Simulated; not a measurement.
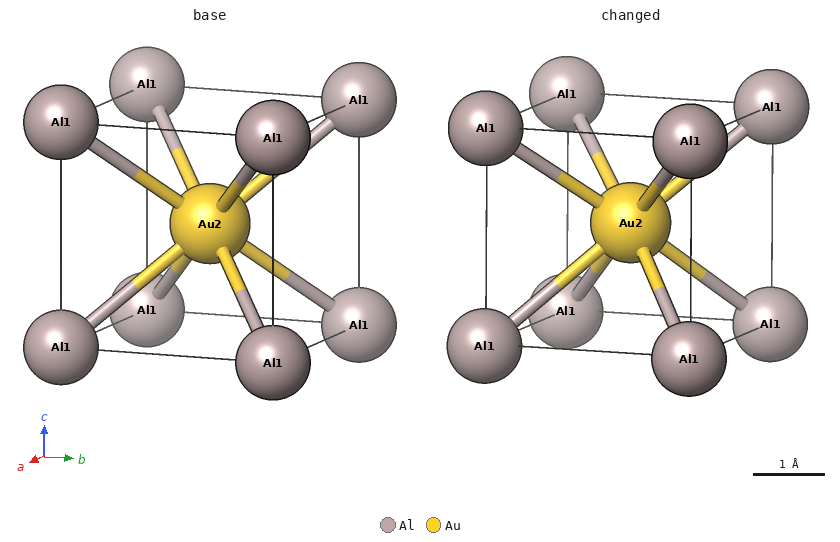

Left: a symmetric starting cell of AlAu. Right: the same structure after one change, at the same scale. Style: ball-and-stick. Shown: the cell of the calculation, slightly off an axis.

These are results of an electronic-structure code, DFT PBEsol, scalar-relativistic, plane waves, PAW, not measurements. Set-up: plane-wave cutoff 420 eV; k-point mesh 12 × 12 × 12; occupations gaussian; smearing width 0.1 eV; no spin polarisation.

Question: What distinguishes the right structure from the left one?

Answer: The cell is strained by −1.1 % along [1 1 1] and −4.1 % across it (volume −9.0 %) and atoms are displaced by 0.06 Å relative to the cell: Al1 0.06 Å along [−1 −1 −1], Au2 0.06 Å along [1 1 1]. No relaxation follows. The starting cell wasn't computed here and needn't be at equilibrium, so the pressure needn't be due to the change alone.

Question: How do the computed properties respond?

Answer: The pressure is 8.3 GPa (not all of it need come from the change, since the unchanged cell can be under pressure at this level too). The principal stresses (compression positive) are 8.6 GPa along [1 1 1] and 8.1 GPa across it. The largest forces, 0.29 eV/Å, act on Al1 and Au2; on Al1 it points along [1 1 1]. The forces point straight back along the displacements (cosine −1.00). Among the bonded contacts that change: Al–Au 2.792 → 2.643 to 2.880 Å. The space group (tolerance 0.01 Å) goes from Pm-3m (No. 221) to R3m (No. 160).

Timing: the PBEsol single point behind this (2 atoms in its input) took 16 s on one thread (processor not recorded). Command: `dft run input.yaml --threads 1 --pin off --max-ram 1331MiB --backend cpu --events-out ev --progress --plain --runs-dir out`. The program was a development build.
